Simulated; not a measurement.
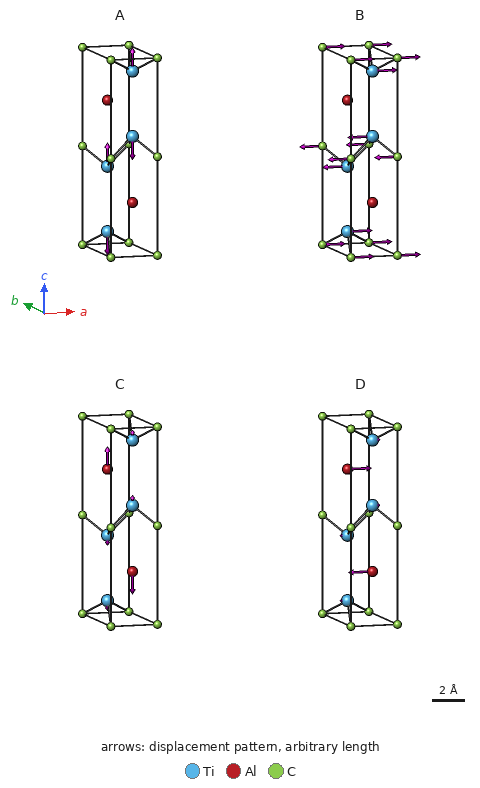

Four optical modes of a crystal of Ti2AlC relaxed at 5 GPa at the zone centre, in no order (one member of each degenerate set). Displacements are drawn as purple arrows; their common scale and sign are arbitrary. A ball-and-stick model of the cell of the calculation, seen from a free direction. Only the shorter bonds are drawn.

Theory: DFT LDA, scalar-relativistic, plane waves, PAW. Set-up: plane-wave cutoff 420 eV; k-point mesh 12 × 12 × 4; occupations fermi dirac; smearing width 0.15 eV; target pressure 5 GPa; no spin polarisation.

The frequencies depend somewhat on the k-mesh and the smearing.

Q: Order them from the lowest to the highest frequency (imaginary ones first).

A: B (103 cm⁻¹), D (159 cm⁻¹), C (267 cm⁻¹), A (378 cm⁻¹). B, E₂u: The Al atoms stay at rest; all motion is along a; atoms of one kind move against one another, with no net shift of any sublattice; the kinetic energy is shared as Ti 89 %, C 11 %. D, E₂g: The C atoms stay at rest; all motion is along a; atoms of one kind move against one another, with no net shift of any sublattice; the kinetic energy is shared as Al 94 %, Ti 6 %. C, B₁g: The C atoms stay at rest; all motion is along c; atoms of one kind move against one another, with no net shift of any sublattice; the kinetic energy is shared as Al 76 %, Ti 24 %. A, A₁g: The Al and C atoms stay at rest; all motion is along c; atoms of one kind move against one another, with no net shift of their sublattice. The crystal is metallic in this run.

Cost: the LDA phonon run behind this took 3.5 min on 2 threads of virtual AMD Turin (Zen 5), with a peak memory of 2.6 GiB. The command was `dft run input.yaml --threads 2 --pin off --max-ram 6144MiB --backend cpu --events-out ev --progress --plain --runs-dir out`. The host was shared, so the time is rough. The program was a development build.
